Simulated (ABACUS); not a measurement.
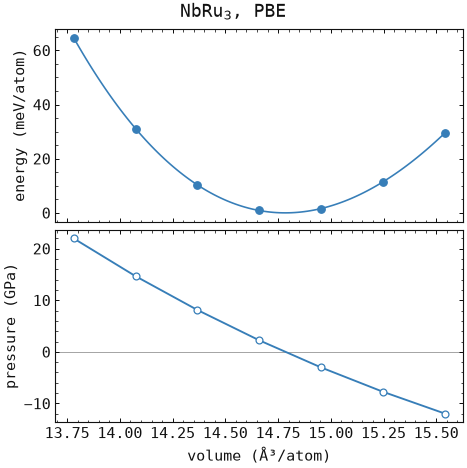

Plotted: energy and pressure against volume for NbRu₃, space group Pm-3m (No. 221).

Cell as given: a = 3.885 Å, b = 3.885 Å, c = 3.885 Å, α = 90.00°, β = 90.00°, γ = 90.00°; 4 atoms.

Calculation (ABACUS 3.10.1): DFT in plane waves or numerical atomic orbitals with pseudopotentials, no spin polarisation; energies at scaled volumes of the given cell, shape and fractions fixed, counted from the fit's minimum, third-order Birch-Murnaghan fit. Level: PBE.

- k mesh: 7×7×7
- occupations: Fermi–Dirac
- smearing width: 0.05 eV
- potentials: PseudoDojo NC SR 0.4.1 PBE standard
- wave cutoff: 1143 eV
- density cutoff: 4572 eV
- program settings: basis pw

Question: How stiff is the solid, and where is its volume at rest?

Answer: A third-order Birch–Murnaghan fit gives V0 = 14.78 Å³/atom, B0 = 267 GPa and B′ = 4.5.

Question: Read off the course of the pressure.

Answer: It falls from 21.98 GPa at volume 13.78 Å³/atom to −11.95 GPa at 15.54 Å³/atom, and changes sign near 14.79 Å³/atom.

Run times: 8 timed runs behind this (PBE equation of state; inputs of 4 atoms) took 17 s to 2.4 min of wall time each (median 21 s), on 4 MPI ranks of AMD EPYC 7R43 (Zen 3). Launch command: `OMP_NUM_THREADS=1 mpirun -np 4 abacus > log`. The hosts were shared, so the times are rough.
